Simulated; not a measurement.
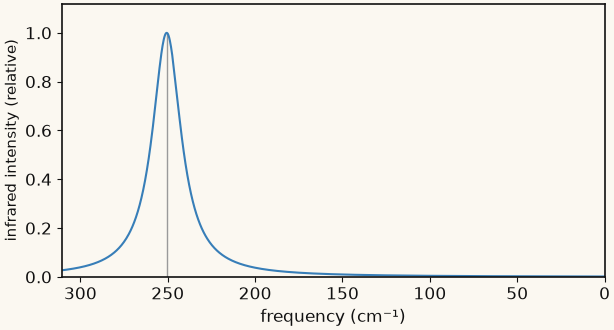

The figure shows the infrared spectrum of the zone-centre phonons. Lines are broadened by Lorentzians of 20 cm⁻¹ full width; the spectrum is scaled to its strongest line. These are zero-field (TO) frequencies; inactive modes don't show.

Computed with an electronic-structure code: infrared-active and silent optical phonons at the zone centre of an insulator with atoms at rest in the given cell, intensity summed over the level, zero macroscopic field, imaginary frequencies are negative; PAW. Level: PBEsol, no spin polarisation.

> For which of these solids was it computed?
A. ZrO₂, Fm-3m (No. 225), 10.8 Å³/atom
B. BiPO₄, P2_1/m (No. 11), 13.4 Å³/atom
C. ZnGa₂O₄, Fd-3m (No. 227), 10.4 Å³/atom

A, ZrO₂: strongest line at 250.6, highest clear line at 250.6 cm⁻¹. The others give: BiPO₄, strongest line at 913.4, highest clear line at 1033.7 cm⁻¹; ZnGa₂O₄, strongest line at 383.1, highest clear line at 541.1 cm⁻¹.

Run times: 3 timed runs behind this (PBEsol phonon) took 49 s to 13 min of wall time each, on 1 to 4 threads of various AMD EPYC and Arm Neoverse processors. The hosts were shared, and the program was a development build.
